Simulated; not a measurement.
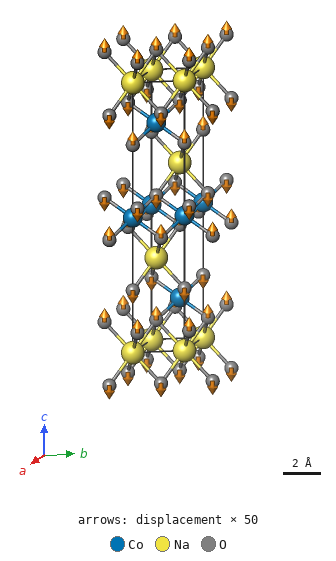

This is a relaxation of crystalline NaCoO2 (set up in R-3m). The starting structure is drawn; orange arrows show the displacements (the part carried along by the change of the cell is left out), 50 times their true length.

The picture is a ball-and-stick view of the conventional cell (3 times the calculation's cell), seen slightly off an axis. Lengths and directions refer to the drawn axes.

The run lets cell and atoms move.

These are results of Kohn-Sham DFT of a periodic cell, PBEsol with D4, built-in PAW, not measurements.

Input file:
```yaml
crystal:
  lattice:
    - [1.4406845822, 0.8317796313, 5.146655142]
    - [-1.4406845822, 0.8317796313, 5.146655142]
    - [0.0, -1.6635592627, 5.146655142]
  atoms:
    - { symbol: Co, position: [0.5, 0.5, 0.5], spin: 2.0 }
    - { symbol: Na, position: [0.0, 0.0, 0.0] }
    - { symbol: O, position: [0.76940706, 0.76940706, 0.76940706] }
    - { symbol: O, position: [0.23059294, 0.23059294, 0.23059294] }
hamiltonian:
  xc: pbesol
  pseudopotentials: { kind: paw }
  dispersion: d4
magnetization:
  spin_polarized: true
kpoints:
  mp_grid: { grid: [11, 11, 11] }
scf:
  occupations: { method: fermi_dirac, width: 0.05 }
output:
  forces: true
  stress: true
  eigenvalues: true
relax:
  f_tol: 0.01
  max_steps: 40
  cell: { stress_tol: 0.05 }
```

Command:
```bash
dft run input.yaml --threads 2 --pin off --max-ram 5632MiB --backend cpu --events-out ev --progress --plain --runs-dir out
```

**Atoms of which element are displaced furthest, and by how much?**

Oxygen: up to 0.016 Å, against 0.000 Å for cobalt.

**What did the optimiser do to the structure, and how much energy did it gain?**

The energy falls by 3.0 meV per atom in 4 accepted moves (6 points after the start). Largest force component: 0.41 eV/Å at the start, 0.0015 eV/Å at the end. The pressure goes from −2.90 to −0.01 GPa. The SCF was repeated twice at an unchanged geometry on a basis and grid sized afresh for the cell, which shifted the energy by 0.4 meV per atom at most. The largest moves relative to the cell, 0.016 Å, are those of O atoms. Co and Na stay in place. The drawn cell changes as follows: a = b 2.881 → 2.882 Å (0.0 %), c 15.440 → 15.275 Å (−1.1 %); the volume changes by −1.0 %. Among the contacts that change: Co–O 1.934 → 1.921 Å. The space group stays R-3m (No. 166). The program noted that the starting moments weren't kept.

Limits of the set-up: only the magnetic order of this start and cell was tried (total moment 0.0 μB per cell).
